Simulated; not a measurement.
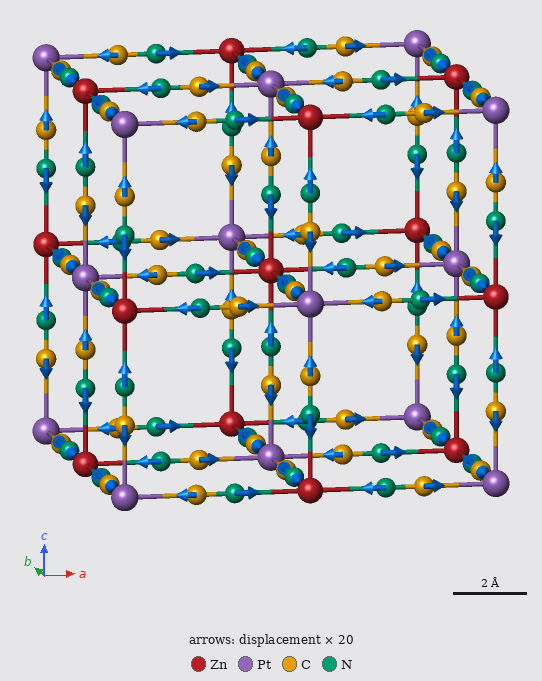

A relaxation of crystalline ZnPtC6N6 (set up in Fm-3m). The starting structure is drawn; blue arrows show the displacements, magnified 20 times.

Style: ball-and-stick. Shown: the conventional cell (4 times the calculation's cell), slightly off an axis. Lengths and directions refer to the drawn axes.

All numbers below come from DFT, PBE, plane-wave PAW, default files, scalar-relativistic. Set-up: plane-wave cutoff 420 eV; k-point mesh 6 × 6 × 6; occupations fermi dirac; smearing width 0.05 eV; no spin polarisation; atoms relaxed in a fixed cell; force threshold 0.02 eV/Å; at most 60 steps.

What did the optimiser do to the structure, and how much energy did it gain?

The largest moves, 0.036 Å, are those of N atoms. By element the largest moves are N 0.036 Å, C 0.030 Å. Pt and Zn stay in place. The cell stays as it was. Some distances before and after: C–N 1.090 → 1.156 Å, N–Zn 2.138 → 2.102 Å, C–Pt 2.031 → 2.001 Å. The space group stays Fm-3m (No. 225). After 3 geometry steps the energy has fallen by 132 meV per atom. Largest force component: 10 eV/Å at the start, 0.0013 eV/Å at the end. The run took 2.3 min on 1 thread of Arm Neoverse N1, on a shared host, peak memory 0.66 GiB.
